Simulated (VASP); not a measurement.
## Two runs on In

System: In (P6₃/mmc, 2 atoms in the cell).
Method of run A: Kohn-Sham DFT of a periodic cell, PBEsol, VASP PAW PBE potentials, recommended, no spin polarisation (VASP 6.6.1).

The structure derives from a Materials Project entry. 

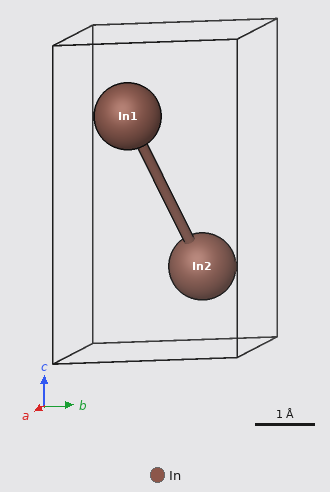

Figure 1. The structure (ball-and-stick view of the cell of the calculation, seen slightly off an axis; atoms are numbered from 1 in the order of the input). Near neighbours in the crystal (not all of them lie inside the picture): In has 12 In at 3.34 to 3.36 Å.

### INCAR, run A
```
SYSTEM = In
PREC = Accurate
ENCUT = 520
EDIFF = 1E-7
ISMEAR = -1
SIGMA = 0.05
LREAL = .FALSE.
LASPH = .TRUE.
NELM = 100
ALGO = Normal
ISIF = 2
LWAVE = .FALSE.
LCHARG = .FALSE.
GGA = PS
NBANDS = 20
```

### KPOINTS, run A
```
regular mesh
0
G
  9 9 5
  0 0 0
```

### POSCAR, run A
```
In
1.0
    3.3354847820      0.0000000000      0.0000000000
   -1.6677423910      2.8886145552      0.0000000000
    0.0000000000      0.0000000000      5.5091429200
In
2
Direct
    0.6666666667      0.3333333333      0.7500000000
    0.3333333333      0.6666666667      0.2500000000
```

Launched with:
```bash
cat potpaw_PBE.64/In_d/POTCAR > POTCAR
mpirun -np 1 vasp_std > vasp.out
```

Hardware: 1 thread of Intel Xeon (Sapphire Rapids), 360 GiB of memory available, shared host.

### OSZICAR and lines of OUTCAR (run A)
```
N       E                     dE             d eps       ncg     rms          rms(c)
DAV:   1     0.210441739922E+03    0.21044E+03   -0.13229E+04  1456   0.180E+03
DAV:   2     0.985566713769E+01   -0.20059E+03   -0.19693E+03  1460   0.373E+02
DAV:   3    -0.553033084984E+01   -0.15386E+02   -0.15285E+02  1668   0.118E+02
DAV:   4    -0.598683758571E+01   -0.45651E+00   -0.45624E+00  1756   0.222E+01
DAV:   5    -0.601228288169E+01   -0.25445E-01   -0.25444E-01  2076   0.439E+00    0.320E+00
DAV:   6    -0.594304389145E+01    0.69239E-01   -0.12722E-01  1972   0.586E+00    0.141E+00
DAV:   7    -0.593026078119E+01    0.12783E-01   -0.32127E-02  1956   0.262E+00    0.384E-01
DAV:   8    -0.592901002226E+01    0.12508E-02   -0.16838E-03  1644   0.529E-01    0.301E-02
DAV:   9    -0.592902080962E+01   -0.10787E-04   -0.69667E-05  2316   0.780E-02    0.134E-02
DAV:  10    -0.592902322713E+01   -0.24175E-05   -0.34464E-06  1992   0.270E-02    0.588E-03
DAV:  11    -0.592902400555E+01   -0.77842E-06   -0.83467E-07  1640   0.108E-02    0.396E-04
DAV:  12    -0.592902398078E+01    0.24773E-07   -0.19246E-08   848   0.137E-03
   1 F= -.59290240E+01 E0= -.59221248E+01  d E =-.137983E-01
[... from OUTCAR:]
  free energy    TOTEN  =        -5.92902398 eV
  energy without entropy =       -5.91522563  energy(sigma->0) =       -5.92212481
 E-fermi :   7.2379     XC(G=0): -10.3387     alpha+bet :-12.7357
  free  energy   TOTEN  =        -5.9290239808 eV
  energy  without entropy=       -5.9152256328  energy(sigma->0) =       -5.92212481
```

The input of run B differs as follows (lines with − go, lines with + come):
```diff
-    0.6666666667      0.3333333333      0.7500000000
-    0.3333333333      0.6666666667      0.2500000000
+    0.6700150000      0.3359070000      0.7490450000
+    0.3203740000      0.6802210000      0.2562600000
```

How does run B compare with run A?

With the same functional and potentials, run B lies 1.3 meV per atom higher. The largest force goes from 0.000 to 0.101 eV/Å. The number of SCF iterations is the same. The irreducible k-points go from 36 to 203. On the same kind of shared host run B took about 6.4 times as long.

### OSZICAR and lines of OUTCAR (run B)
```
N       E                     dE             d eps       ncg     rms          rms(c)
DAV:   1     0.211646378194E+03    0.21165E+03   -0.13194E+04  8140   0.181E+03
DAV:   2     0.974490001073E+01   -0.20190E+03   -0.19824E+03  8192   0.376E+02
DAV:   3    -0.554312385725E+01   -0.15288E+02   -0.15196E+02  9332   0.119E+02
DAV:   4    -0.598546817868E+01   -0.44234E+00   -0.44210E+00  9680   0.220E+01
DAV:   5    -0.600987179493E+01   -0.24404E-01   -0.24402E-01 11860   0.431E+00    0.323E+00
DAV:   6    -0.594046550568E+01    0.69406E-01   -0.12855E-01 11036   0.588E+00    0.140E+00
DAV:   7    -0.592769769141E+01    0.12768E-01   -0.31606E-02 11116   0.260E+00    0.390E-01
DAV:   8    -0.592642534556E+01    0.12723E-02   -0.15857E-03  9124   0.497E-01    0.325E-02
DAV:   9    -0.592643564220E+01   -0.10297E-04   -0.82921E-05 12840   0.942E-02    0.139E-02
DAV:  10    -0.592643819666E+01   -0.25545E-05   -0.38606E-06 11324   0.279E-02    0.517E-03
DAV:  11    -0.592643873797E+01   -0.54131E-06   -0.77778E-07  9804   0.113E-02    0.562E-04
DAV:  12    -0.592643870862E+01    0.29351E-07   -0.22070E-08  5028   0.145E-03
   1 F= -.59264387E+01 E0= -.59195696E+01  d E =-.137383E-01
[... from OUTCAR:]
  free energy    TOTEN  =        -5.92643871 eV
  energy without entropy =       -5.91270040  energy(sigma->0) =       -5.91956955
 E-fermi :   7.2396     XC(G=0): -10.3381     alpha+bet :-12.7357
  free  energy   TOTEN  =        -5.9264387086 eV
  energy  without entropy=       -5.9127003966  energy(sigma->0) =       -5.91956955
```

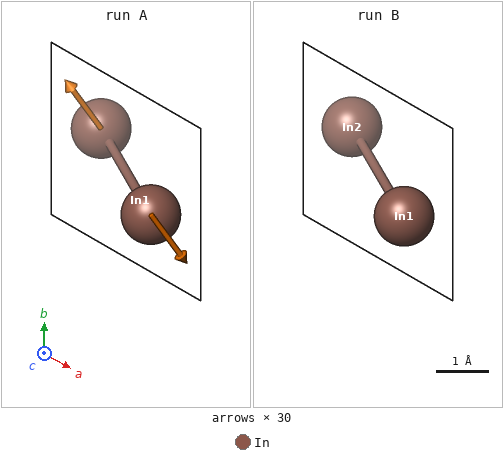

Figure 2. The two input geometries at one scale (ball-and-stick view of the cell of the calculation, along the c axis). The orange arrows on the first give the shifts of the atoms relative to the cell, with their mean removed, magnified 30 times. The largest moves, 0.044 Å, are those of In1 and In2. (The mean shift of all atoms is removed.) The cell stays as it was. Among the contacts that change: In1–In2 3.361 → 3.439 Å.

### The two runs side by side

| quantity | run A | run B |
| --- | --- | --- |
| outcome | converged | converged |
| free energy per atom (eV) | −2.9645 | −2.9632 |
| energy per atom, smearing taken to zero (eV) | −2.9611 | −2.9598 |
| gap on the mesh (eV) | 0.00 | 0.00 |
| pressure (GPa) | −1.42 | −1.39 |
| largest force (eV/Å) | 0.000 | 0.101 |
| SCF iterations | 12 | 12 |
| irreducible k-points | 36 | 203 |
| plane waves at Γ | 1446 | 1446 |

Timing: of two timed runs behind this (PBEsol single point; inputs of 2 atoms), the shorter took 30 s of wall time and the longer 3.2 min, on one MPI rank of Intel Xeon Platinum 8488C (Sapphire Rapids). The machines were shared with other jobs, which can slow a run.
